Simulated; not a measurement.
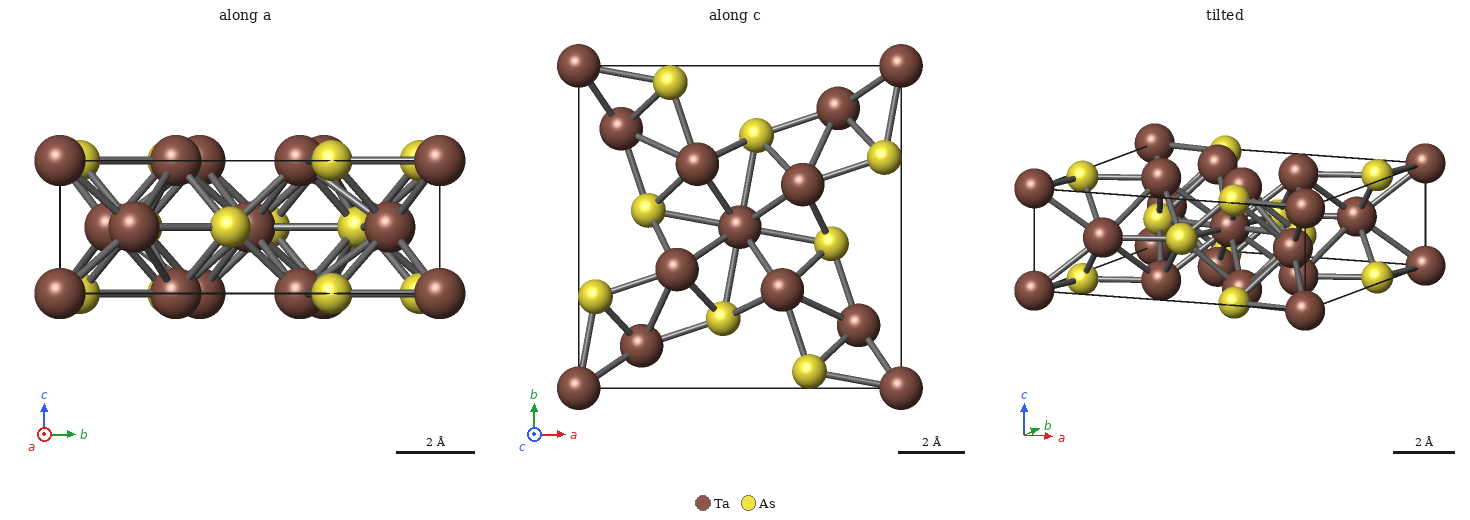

A ball-and-stick rendering, viewed along the a axis, along the c axis and slightly off an axis. The edges of the conventional unit cell are marked.

**Formula?**

Ta5As4. The cell holds 10 Ta, 8 As, counting shared atoms by their share.

**Which of the Bravais lattices applies?**

Body-centred tetragonal.

**Determine the space group.**

I4/m (No. 87), with Ta on 2a, Ta on 8h and As on 8h.

The model was built from a structure based on an entry of the Crystallography Open Database. Earlier steps of the study, as a rule a relaxation of our own, may have changed the cell and positions, so they can lie some per cent off the listed ones. It was run through an electronic-structure code as a DFT input.

At this level of theory the run's own cell isn't at rest (compressed, at 4 GPa), so its distances can differ from those at equilibrium, the more so the softer the solid.

Cost: a run of the PBE single point behind this (9 atoms in its input) took 6.3 s of wall time on 2 threads of Intel Xeon 6975P-C (Granite Rapids), with a peak memory of 0.72 GiB. The host was shared, so the time is rough. The program was a development build.
